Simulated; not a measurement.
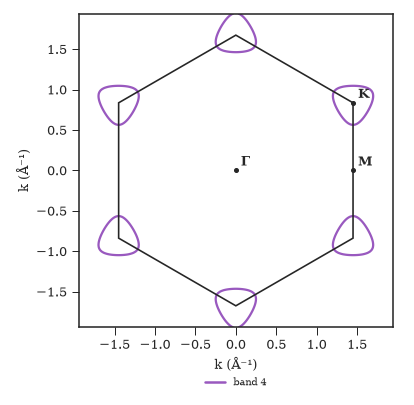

Constant-energy contours of a single layer of BN (space group of the slab cell P-6m2), 0.30 eV below the valence-band maximum (one colour a band).

All numbers here come from DFT PBE, scalar-relativistic, plane waves, PAW; levels and slopes on a dense k mesh at the converged density. No spin polarisation. k mesh for the levels: 72×72×1. Cell and positions as given, without relaxation. The cell comes from a database of computed structures, not from a measurement.

Masses come from a second pass at points close to the extrema; at the energies drawn a band may no longer be parabolic.

Describe the band extrema that these surfaces surround.

Answer. Band 4 forms the valence edge. Within this energy: two equivalent maxima at K, mass 0.64 mₑ in all directions.

And the gap?

Answer. The gap is indirect, 4.65 eV at this level of theory, which underestimates gaps and can reorder valleys that lie close. It is nearly direct: the smallest vertical gap, at K, is only 4.70 eV, so the kind of gap isn't settled at this level. Another valley lies within 0.05 eV of an edge.

The run (self-consistency and the dense mesh) took 29 s on 1 thread of Intel(R) Xeon(R) Platinum 8259CL CPU @ 2.50GHz (Skylake/Cascade Lake) (shared host), peak memory 0.48 GiB.
